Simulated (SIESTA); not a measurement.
# A series of single points on PbS

System: PbS (R3m, 2 atoms in the cell).
Method: Kohn-Sham DFT of a periodic cell, PBEsol, PseudoDojo 0.4 standard, converted to PSML, no spin polarisation (SIESTA 5.4.2).

The 7 runs differ only in the geometry, by an even scaling of the cell at fixed fractional positions. The structure derives from a Materials Project entry.

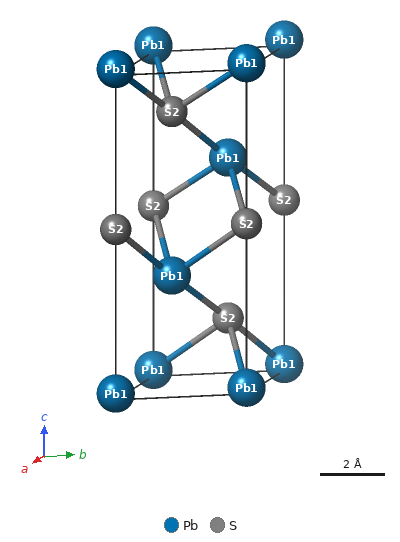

Figure 1. The structure of run 4 (ball-and-stick view of the cell 3 times as large as that of the calculation, set on its symmetry axes, seen slightly off an axis; atoms are numbered from 1 in the order of the input). An atom can appear more than once, as a periodic image.

### Input of run 4
```
SystemName                      PbS
SystemLabel                     PbS
NumberOfSpecies                 2
NumberOfAtoms                   2
%block ChemicalSpeciesLabel
  1  82 Pb
  2  16 S
%endblock ChemicalSpeciesLabel

LatticeConstant                 1.0 Ang
%block LatticeVectors
     2.1126617058     1.2197458045     3.4519162518
    -2.1126617058     1.2197458045     3.4519162518
     0.0000000000    -2.4394916091     3.4519162518
%endblock LatticeVectors
AtomicCoordinatesFormat         Fractional
%block AtomicCoordinatesAndAtomicSpecies
     0.9805657800     0.9805657800     0.9805657800  1  Pb
     0.4750355500     0.4750355500     0.4750355500  2  S
%endblock AtomicCoordinatesAndAtomicSpecies

%block kgrid.MonkhorstPack
    8   0   0  0.0
    0   8   0  0.0
    0   0   8  0.0
%endblock kgrid.MonkhorstPack
XC.Functional                   GGA
XC.Authors                      PBEsol
PAO.BasisSize                   DZP
PAO.EnergyShift                 0.003 Ry
Mesh.Cutoff                     500 Ry
OccupationFunction              FD
ElectronicTemperature           0.05 eV
MaxSCFIterations                120
SCF.MustConverge                false
SCF.Mixer.Method                Pulay
SCF.Mixer.Weight                0.25
SCF.Mixer.History               8
SCF.DM.Tolerance                5.0e-05
SCF.H.Tolerance                 1.0e-03 eV
WriteForces                     true
Charge.Mulliken                 end
%block PAO.Basis
  Pb 4
  n=6 0 2
    6.155 0.000
  n=6 1 2
    8.826 0.000
  n=5 2 2
    4.164 0.000
  n=6 2 1
    8.826
%endblock PAO.Basis
```

Command:
```bash
siesta PbS.fdf > PbS.out 2>&1
```

Lattice vectors (Å) and fractional positions of run 4:
```
   2.112662    1.219746    3.451916
  -2.112662    1.219746    3.451916
   0.000000   -2.439492    3.451916
Pb  0.980566  0.980566  0.980566
S   0.475036  0.475036  0.475036
```

Run 6 differs from it as follows:
```diff
-     2.1126617058     1.2197458045     3.4519162518
-    -2.1126617058     1.2197458045     3.4519162518
-     0.0000000000    -2.4394916091     3.4519162518
+     2.1404630743     1.2357969321     3.4973414117
+    -2.1404630743     1.2357969321     3.4973414117
+     0.0000000000    -2.4715938643     3.4973414117
```

### Results, with one run withheld

```tsv
run	volume per atom (Å³)	free energy per atom, from the lowest run given (meV)	pressure (GPa)	gap on the mesh (eV)
1	25.085	7.68	2.54	0.20
2	25.618	1.57	1.13	0.28
3	26.152	0.00	−0.14	0.35
4	26.686	2.29	−1.22	0.42
5	27.220	8.18	−2.28	0.48
6	27.753	?	?	?
7	28.287	29.22	−3.97	0.59
```

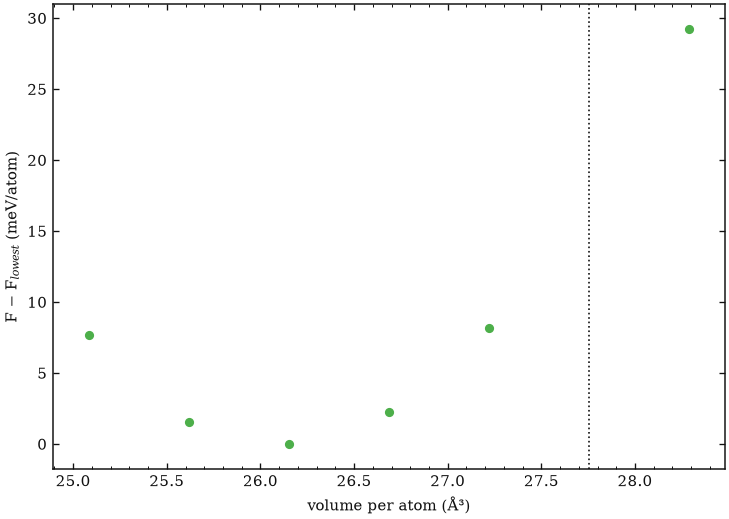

Figure 2. Free energy per atom of the runs given; the dotted line marks run 6.

What should run 6 give?

A cubic polynomial in V^(−2/3) (the Birch–Murnaghan form), fitted to the 6 runs given, misses them by at most 0.04 meV per atom. With x = V^(−2/3) − 0.11258 Å⁻², it reads F = 0.91641 − 1802.8 x + 8.3128e+05 x² + 1.2728e+06 x³ (meV per atom). At run 6 it gives 17.26 meV per atom, and the run itself gives 17.31. The slope of the fit gives a pressure −dF/dV of −3.17 GPa there, and the run prints −3.16 GPa. The fit has its minimum at 26.096 Å³ per atom, where V d²F/dV² gives 58.9 GPa. Cell shape and fractional positions are held, so this is the stiffness under even scaling; the relaxed bulk modulus wasn't computed. The gap on the mesh goes, without turning, from 0.20 eV in run 1 to 0.59 eV in run 7; run 6 has 0.53 eV. These are gaps of this functional on this mesh, which can miss the band edges; they aren't the measured gap.

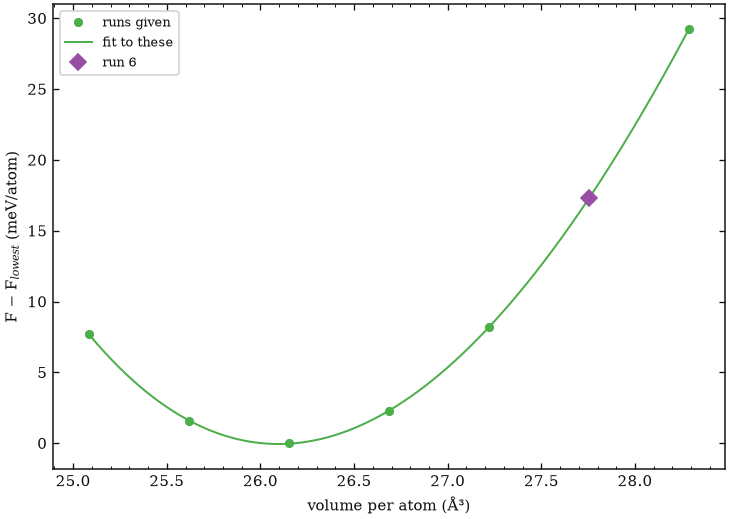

Figure 3. The fit and the withheld run.

### Some lines of the output (run 6)
```
[...]
outcell: Cell volume (Ang**3)        :     55.5065
stepf: Fermi-Dirac step function
siesta: Etot    =     -2211.808093
siesta: FreeEng =     -2211.808094
        iscf     Eharris(eV)        E_KS(eV)     FreeEng(eV)     dDmax    Ef(eV) dHmax(eV)
siesta: E_KS(eV) =            -2212.5373
siesta: E_KS - E_eggbox =     -2212.5373
siesta: Etot    =     -2212.537312
siesta: FreeEng =     -2212.537355
siesta:         Fermi =      -4.550724
siesta: Cell volume =         55.506537 Ang**3
    Orbital volume contribution        =           2.121407 eV
```

Notes: Points of doubt noted for this run: mulliken charges mean little with such far-reaching orbitals. Spin–orbit coupling is left out, which matters for Pb. With a small basis of atomic orbitals these values can differ much from converged plane-wave results.

Run times: 7 timed runs behind this (PBEsol single point; inputs of 2 atoms) took 29 to 36 s of wall time each (median 34 s), on one thread of Arm Neoverse V1. The hosts were shared with other jobs.
